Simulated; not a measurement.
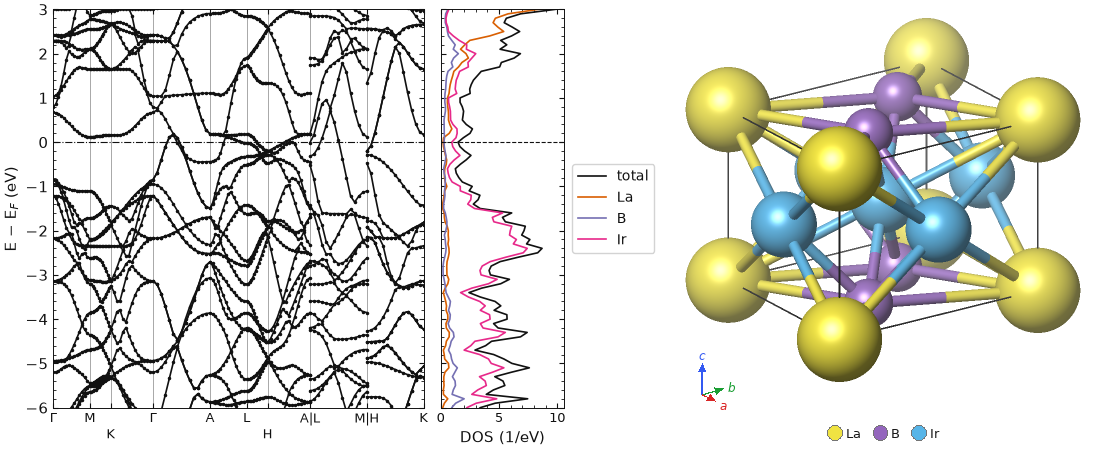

Band structure and density of states, beside the structure. Energies are counted from the Fermi level. The partial curves are projected on Löwdin-orthogonalised atomic shells.

Input of the run:

```
crystal:
  lattice:
    - [5.573323229, 0.0, 0.0]
    - [-2.7866616145, 4.8266394998, 0.0]
    - [0.0, 0.0, 3.0958042542]
  atoms:
    - { symbol: La, position: [0.0, 0.0, 0.0] }
    - { symbol: B, position: [0.3333333333, 0.6666666667, 0.0] }
    - { symbol: B, position: [0.6666666667, 0.3333333333, 0.0] }
    - { symbol: Ir, position: [0.5, 0.0, 0.5] }
    - { symbol: Ir, position: [0.5, 0.5, 0.5] }
    - { symbol: Ir, position: [0.0, 0.5, 0.5] }
basis:
  ecutwfc: 500
  ecutrho_ratio: 4
kpoints:
  mp_grid: { grid: [6, 6, 10] }
  band_path:
    path:
      - [[0.0, 0.0, 0.0], [0.5, 0.0, 0.0], [0.33333333, 0.33333333, 0.0], [0.0, 0.0, 0.0], [0.0, 0.0, 0.5], [0.5, 0.0, 0.5], [0.33333333, 0.33333333, 0.5], [0.0, 0.0, 0.5]]
      - [[0.5, 0.0, 0.5], [0.5, 0.0, 0.0]]
      - [[0.33333333, 0.33333333, 0.5], [0.33333333, 0.33333333, 0.0]]
    npoints: 14
hamiltonian:
  xc: r2scan
scf:
  occupations: { method: gaussian, width: 0.05 }
  n_extra_bands: 25
output:
  forces: true
  stress: true
  eigenvalues: true
  populations: true
  hubbard: { sites: [{ species: La, l: f }] }
  dos: { projected: true, de: 0.02, nscf_kmesh: { grid: [9, 9, 15] } }
  bader: true
  write_density: true
  write_potential: true
  elf: true
  volumetric_format: npy
```

Run as:
```bash
dft run input.yaml --threads 4 --pin off --max-ram 8192MiB --backend cpu --events-out ev --progress --plain --runs-dir out
```

> Does this material conduct, going by its bands?

A metal: 4 bands cross the Fermi level along this path.

> What is the density of states at the Fermi level?

The density of states at the Fermi level is about 1.9 per eV and cell (mean within 0.25 eV), or 0.32 per atom.

> What carries the states at the Fermi level?

By projected weight, the states within 0.3 eV of the Fermi level are Ir (65 %), La (20 %) and B (15 %).

> On which lines of the path do bands cross the Fermi level?

Bands cross the Fermi level on Γ–A, A–L, L–H, H–A, L–M and H–K, and not on Γ–M, M–K and K–Γ.

Spin-orbit coupling is left out, which matters for Ir.

The r2SCAN single point behind this (6 atoms in its input) took 39 s of wall time on 4 threads of Arm Neoverse V1, with a peak memory of 0.89 GiB. The host was shared, and the program was a development build.
